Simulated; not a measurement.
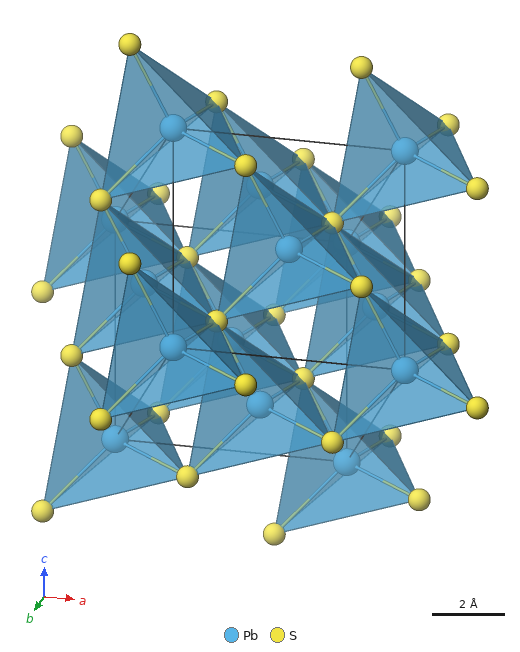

The starting point is a symmetric starting cell of PbS (made from another compound by putting Pb in place of Sn). A polyhedral model of the conventional cell (4 times the calculation's cell), seen from a free direction. Lengths and directions refer to the drawn axes.

The calculation used DFT PBEsol, scalar-relativistic, plane waves, PAW. (plane-wave cutoff 420 eV; k-point mesh 8 × 8 × 8; occupations gaussian; smearing width 0.02 eV; no spin polarisation)

Change: All lengths are scaled by −3.2 % (volume −9.4 %), the atoms keeping their fractional coordinates. No relaxation follows. The starting cell wasn't computed here and needn't be at equilibrium, so the pressure needn't be due to the change alone.

What does the calculation give for the changed structure?

Answer. Some distances before and after: Pb–S 2.876 → 2.784 Å. The space group stays F-43m (No. 216). The pressure is 2.3 GPa (not all of it need come from the change, since the unchanged cell can be under pressure at this level too). All forces vanish by symmetry.

The changed structure in the same view:

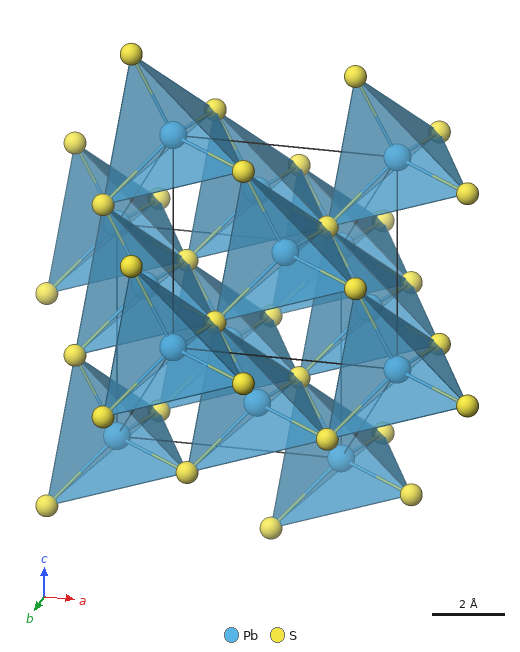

The PBEsol single point behind this (2 atoms in its input) took 6.6 s (wall time) on one thread (processor not recorded). Command: `dft run input.yaml --threads 1 --pin off --max-ram 1331MiB --backend cpu --events-out ev --progress --plain --runs-dir out`. The program was a development build.
